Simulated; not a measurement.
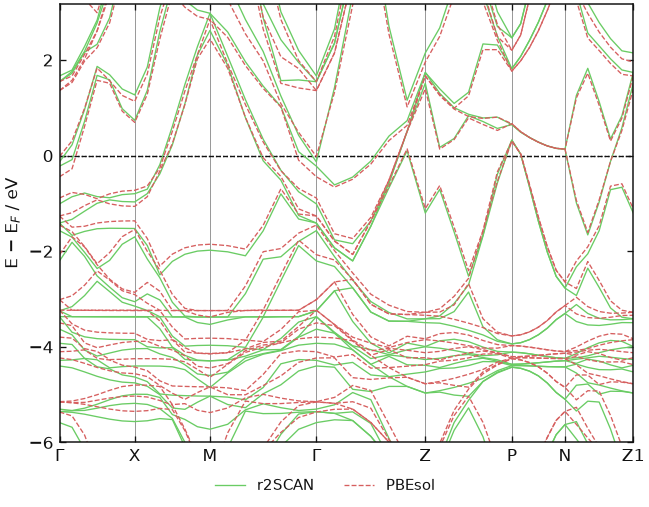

Band structures of CuAl₂, space group I4/mcm, 6 atoms in the primitive cell (a = 6.067 Å, c = 4.877 Å (tetragonal axes)), by two methods on the same cell. Each is counted from its own Fermi level.

### What changes from one method to the other?

Both give a metal. Levels within 1 eV of the Fermi level in either run differ by 0.05 eV on average and by 0.22 eV at most (at Γ). Filled levels 1 to 5 eV under it lie 0.16 eV higher on average in PBEsol than in r2SCAN.

Settings. r2SCAN: all-electron LAPW, no spin polarisation, no spin-orbit coupling, 7×7×7 k mesh, Fermi-Dirac smearing of 0.05 eV. PBEsol: all-electron LAPW, no spin polarisation, no spin-orbit coupling, 7×7×7 k mesh, Fermi-Dirac smearing of 0.05 eV.

In reduced coordinates of the cell that was run, X is (0, 0, 0.5), M is (−0.5, 0.5, 0.5), Z is (0.412, 0.412, −0.412), P is (0.25, 0.25, 0.25), N is (0, 0.5, 0) and Z1 is (−0.412, 0.588, 0.412). The cell is at −4 GPa in r2SCAN and −3 GPa in PBEsol.

Wall times with 6 atoms in the input: PBEsol band structure, 24 s; r2SCAN band structure, 26 s. They ran on 4 threads of Arm Neoverse V1. The times give a sense of scale, and aren't a controlled comparison. The hosts were shared with other jobs. The program was a development build.
